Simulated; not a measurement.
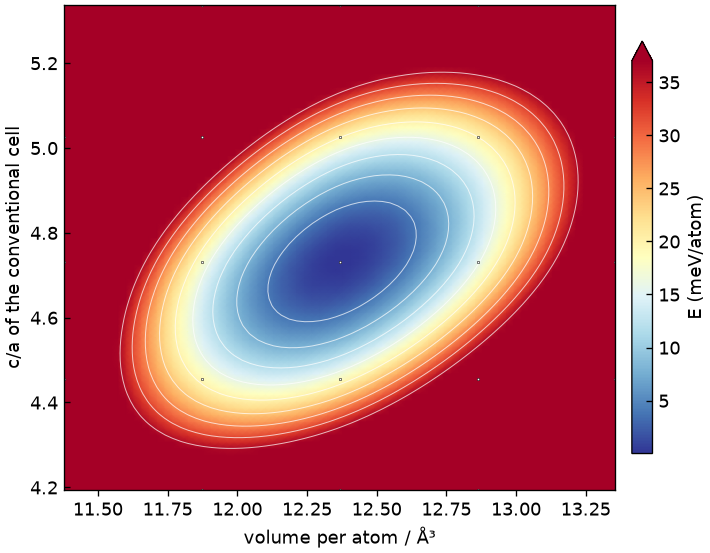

WN₂ (R-3m, No. 166; 3 atoms in the cell). The energy is mapped over volume and the cell's shape. The first coordinate is: volume per atom; the second: c/a of the conventional cell. Nothing is relaxed (fractional coordinates fixed). Grid: 5 × 5 points. Points are written as (first, second). All energies are given in meV/atom relative to the lowest grid point. The band gap closes in part of the range. All numbers below come from DFT PBE+D3(BJ), scalar-relativistic, plane waves, PAW. Settings: cutoff 520 eV, k-mesh 15×15×15, gaussian smearing 0.03 eV, no spin polarisation.

In the figure: a smooth colour map with a few white contour lines, dots at the grid points, one colour for all values above the top of the scale. Between grid points the surface is interpolated.

**Estimate the position of the minimum and the force constants in these coordinates.**

The interpolated minimum is at volume per atom ≈ 12.37 Å³, c/a of the conventional cell ≈ 4.731. The curvatures there are about 0.41 eV/(Å³)² and 1.4 eV, with a cross term of about −0.35 eV/Å³ (per cell of 3 atoms). Round the minimum the valley is somewhat tilted: raising volume per atom shifts the best value of c/a of the conventional cell upwards (coupling k₁₂/√(k₁₁k₂₂) about −0.5).

PAW datasets: the set soft_1.

Time and hardware: the run behind this (3 atoms in its input) took 13 min of wall time on one thread of Arm Neoverse N1. Command: `dft run input.yaml --threads 1 --pin off --max-ram 2048MiB --backend cpu --events-out ev --progress --plain --runs-dir out`. The host was shared, and the program was a development build.
